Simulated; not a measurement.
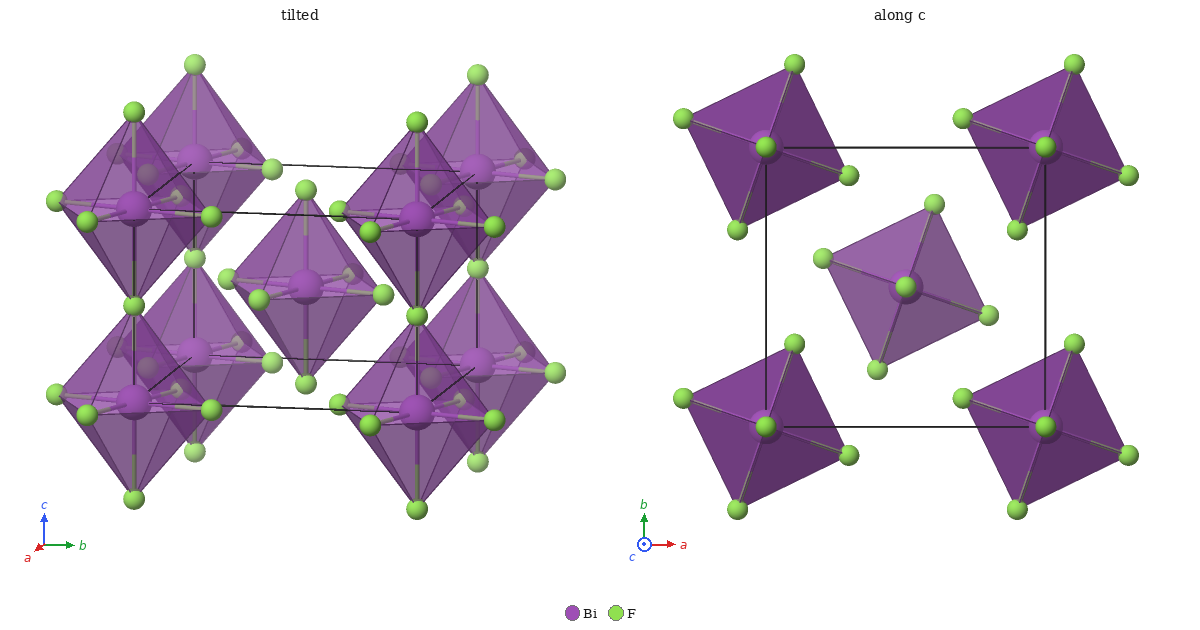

This polyhedral model is shown slightly off an axis and along the c axis. The parallelepiped is the conventional unit cell. Some atoms of the next cells are drawn as well.

BiF$_{5}$, space group I4/m (No. 87), a = 6.287 Å, b = 6.287 Å, c = 4.259 Å, α = 90.00°, β = 90.00°, γ = 90.00°. Its origin is a structure as deposited in the Crystallography Open Database. Earlier steps of the study may have refined or changed the cell and positions. It was run through an electronic-structure code as a DFT input.

This one geometry was computed with an electronic-structure code (DFT, plane waves, PAW) at six levels of theory: Hartree-Fock, LDA, r2SCAN, dielectric-dependent PBE0 (fraction 1/eps_inf of PBE), PBE with spin-orbit coupling and HSE06.

**Which level gives the highest pressure at this volume, and what does that say about its equilibrium volume?**

Highest: PBE with spin-orbit coupling (6.7 GPa), which points to the largest equilibrium volume. Lowest, with the smallest volume: Hartree-Fock (-8.6 GPa). Levels within 0.5 GPa of each other can't be told apart.

**How does the band gap change with the level of theory?**

LDA: a gap of 2.08 eV, indirect; PBE with spin-orbit coupling: a gap of 2.27 eV, indirect; r2SCAN: a gap of 2.76 eV, indirect; HSE06: a gap of 4.11 eV, indirect; dielectric-dependent PBE0 (fraction 1/eps_inf of PBE): a gap of 6.04 eV, indirect; Hartree-Fock: a gap of 12.77 eV, indirect.

**Collect the results in a table.**

| level | cutoff (eV) | k-mesh of the run's cell | gap (eV) | pressure (GPa) |
| --- | --- | --- | --- | --- |
| Hartree-Fock | 420 | 4×4×4 | 12.77 | -8.6 |
| LDA | 420 | 8×8×8 | 2.08 | -1.2 |
| r2SCAN | 500 | 8×8×8 | 2.76 | 1.1 |
| dielectric-dependent PBE0 (fraction 1/eps_inf of PBE) | 420 | 4×4×4 | 6.04 | -2.8 |
| PBE with spin-orbit coupling | 420 | 8×8×8 | 2.27 | 6.7 |
| HSE06 | 420 | 4×4×4 | 4.11 | 0.1 |

Gaps are taken on the k-mesh, the band path or extra points of each run.

Run times: 6 timed runs behind this (inputs of 6 atoms) took 5 to 52 s of wall time each (median 17 s), on 2 threads of AMD EPYC 7R13 (Zen 3), plus one NVIDIA H100 GPU for 4 of the runs. Of these: LDA single point, 5 s on 2 threads; r2SCAN single point, 11 s on 2 threads; HSE06 single point, 23 s on one NVIDIA H100 GPU, with 2 threads. The times give a sense of scale, and aren't a controlled comparison. The hosts were shared, so the times are rough. The program was a development build.
